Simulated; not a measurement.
Pb

```
Pb
1.0
     3.93275    0.00000    0.00000
     0.00000    3.93275    0.00000
     0.00000    0.00000    3.93275
Pb
2
Direct
  0.00000 0.00000 0.00000
  0.50000 0.50000 0.50000
```

Space group Im-3m; a cell that goes back to a database of computed crystals (as listed there, or changed since), not necessarily the ambient phase.

All numbers below come from Kohn-Sham DFT of a periodic cell, PBE0, built-in PAW.

> What can the converged valence pseudo-density and electron localisation function tell about the bonding?

Pb–Pb (3.41 Å): ρ is about 0.14 e/Å³ halfway; the ELF is about 0.25 at the midpoint; no shared electron pair shows on this line.

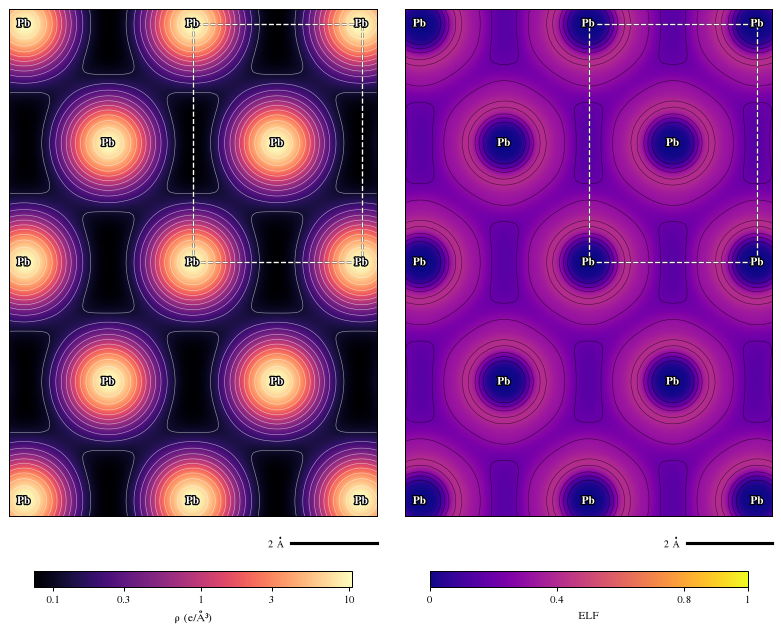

Computed valence pseudo-density and electron localisation function on the (11̄0) plane of the conventional cell, in this order. 

The density is the valence pseudo-density of a PAW calculation; it isn't the true density close to the nuclei.

Run time: a run of the PBE0 single point behind this took 7.1 s on 2 threads of Intel Xeon 6975P-C (Granite Rapids), with a peak memory of 0.85 GiB. The host was shared, and the program was a development build.
